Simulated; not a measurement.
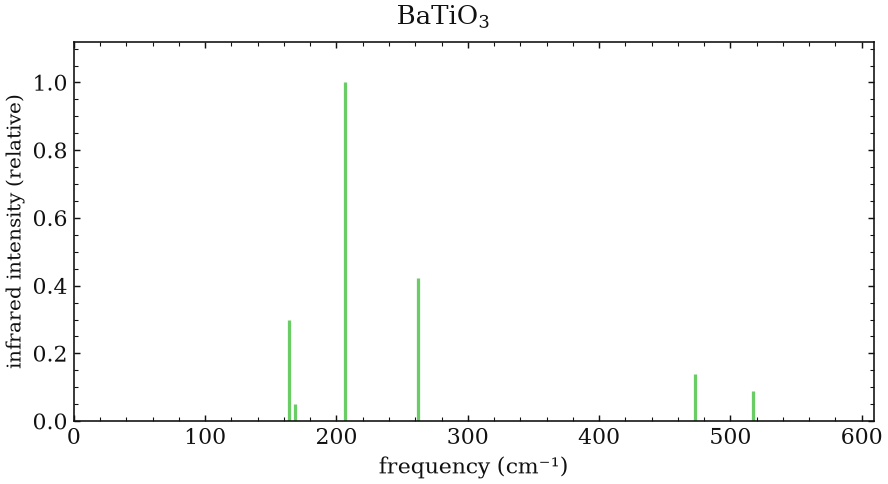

Plotted: infrared spectrum of the zone-centre phonons for BaTiO₃, space group R3m (No. 160). The spectrum is scaled to its strongest line. These are zero-field (TO) frequencies; inactive modes don't show.

Structure:
```cif
data_structure
_symmetry_space_group_name_H-M 'P 1'
_symmetry_Int_Tables_number 1
_cell_length_a 3.9890
_cell_length_b 3.9890
_cell_length_c 3.9890
_cell_angle_alpha 89.866
_cell_angle_beta 89.866
_cell_angle_gamma 89.866
_cell_volume 63.47
loop_
_atom_site_label
_atom_site_type_symbol
_atom_site_fract_x
_atom_site_fract_y
_atom_site_fract_z
_atom_site_occupancy
Ba1 Ba 0.00043 0.00043 0.00043 1
Ti1 Ti 0.51148 0.51148 0.51148 1
O1 O 0.48849 0.98220 0.48849 1
O2 O 0.48849 0.48849 0.98220 1
O3 O 0.98220 0.48849 0.48849 1
```

Computed with an electronic-structure code: perturbation theory at the zone centre of a relaxed insulator, optical modes (intensities summed over a level), dielectric tensors and Born charges, a negative frequency is imaginary, spin-unpolarised plane waves. Level: PBEsol.

- periodic directions: 3
- potentials: PAW
- wave cutoff: 420 eV
- k mesh: 6×6×6

**Which are the strongest infrared lines?**

The strongest infrared line is at 206.9 cm⁻¹, followed by 262.0 (42 % of it), 163.9 (30 % of it) and 472.7 (14 % of it).

The computed values:

```
frequency (cm⁻¹)  degeneracy  infrared ((debye/Å)²/amu)
           163.9           2                       31.2
           168.1           1                       5.45
           206.9           2                        105
           262.0           1                       44.3
           275.2           1                          0
           293.0           2                      0.001
           472.7           2                       14.7
           517.1           1                        9.2
```

The PBEsol phonon run behind this took 36 s of wall time on 4 threads of AMD EPYC 9R45 (Zen 5), with a peak memory of 1.1 GiB. Launch command: `dft run input.yaml --threads 4 --pin off --max-ram 6451MiB --backend cpu --events-out ev --progress --plain --runs-dir out`. The host was shared, so the time is rough. The program was a development build.
